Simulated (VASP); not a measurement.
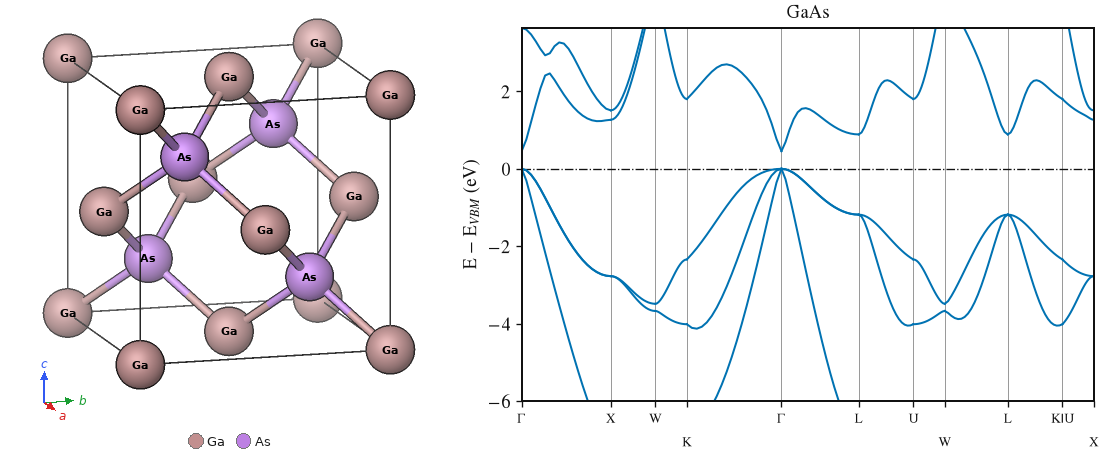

Band structure, beside the structure. Energies are counted from the top of the valence band.

Calculation on zincblende GaAs, space group F-43m (No. 216), 2 atoms in the primitive cell; cubic a = 5.618 Å.

Method: LDA, VASP PAW LDA potentials, release 64 (Ga_d, As), no spin polarisation, no spin-orbit coupling, 4×4×4 k mesh, 300 eV cutoff, Gaussian smearing of 0.02 eV (VASP 6.6.1).

> What does the band structure say about the gap?

The material is gapped. The gap along this path is 0.46 eV and direct: both edges lie at Γ.

> What are the direct gaps at Γ, L and X?

The direct gaps are 0.46 eV at Γ, 2.07 eV at L and 4.04 eV at X.

The k mesh is coarse (spacing up to 0.48 Å⁻¹), so the values aren't converged. Spin-orbit coupling is left out, which matters for As. LDA, GGA and most meta-GGA functionals understate gaps. The cell was derived from a database entry in an earlier step, so it needn't be the measured one.

The LDA band structure behind this (2 atoms in its input) needed 43 s on one MPI rank of AMD EPYC 7R43 (Zen 3). The command was `mpirun -np 1 vasp_std > vasp.out`. The host was shared, so the time is rough.
